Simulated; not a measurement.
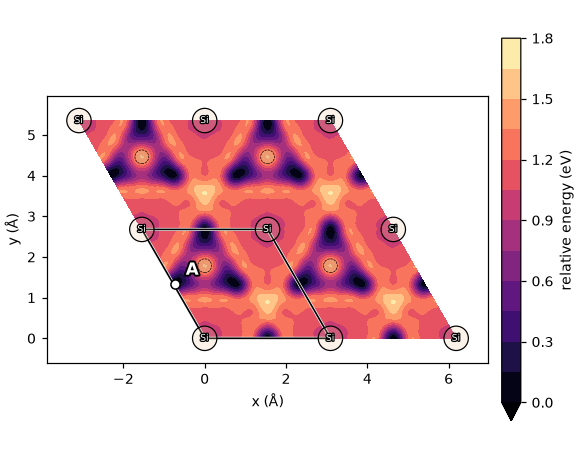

N on a SiC(001) slab cut from the P6_3mc phase, its upper half relaxed before the scan (8 atoms of substrate and one adsorbate in a 1 × 1 cell). 
- N is moved over the surface cell; relaxed at each place: the height of the adsorbate's atoms; substrate rigid; the origin of the map has the adsorbate above Si8.
- Places are given modulo a cell vector. The map is drawn in real space over the plane of the surface.
- The scan uses a 6 × 6 grid; 10 points were computed and 26 follow by symmetry.
- Energies are in eV, from the lowest grid point.
- With one adsorbate in each 1 × 1 cell, its nearest image is 3.1 Å away, so neighbouring adsorbates interact.
- Theory: DFT PBE, scalar-relativistic, plane waves, PAW. Settings: cutoff 420 eV, k-mesh 9×9×1, gaussian smearing 0.05 eV, spin-polarised.

In the figure: filled contours, labelled circles for the atoms of the top layer and small ones for the second layer, the outline of one cell of the 2 × 2 shown, the point A. Between grid points the surface is interpolated.

**Find the lowest pass out of the well at A.**

The easiest path leads from the well at a bridge site between two Si atoms, (0/6, 3/6) of the cell vectors to a well of about the same depth at a bridge site between two Si atoms, (3/6, 0/6) of the cell vectors. Its highest point lies about 0.81 eV above the bottom of the first well on the interpolated surface, at about (0.25, 0.76) of the cell vectors. This is the barrier on the constrained surface; relaxing the other coordinates would change it.

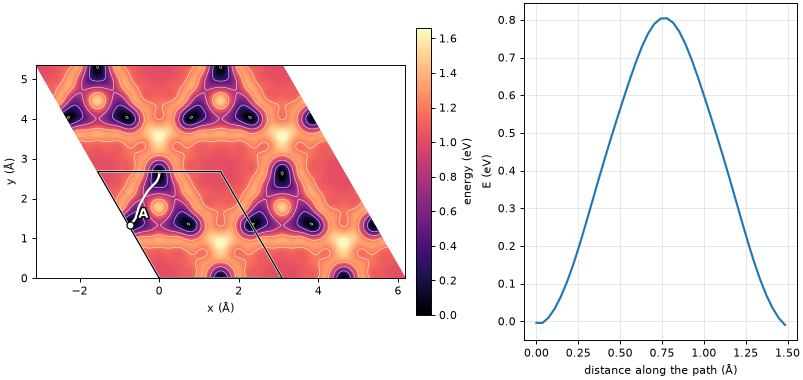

In the figure: a smooth colour map with a few white contour lines, a line along the lowest path, the outline of one cell of the 2 × 2 shown, the energy along the path at the right. Between grid points the surface is interpolated.

PAW datasets: the set soft_1.

The run behind this (9 atoms in its input) took 28 min on one thread of Arm Neoverse V2. Command: `dft run input.yaml --threads 1 --pin off --max-ram 3072MiB --backend cpu --events-out ev --progress --plain --runs-dir out`. The host was shared with other jobs. The program was a development build.
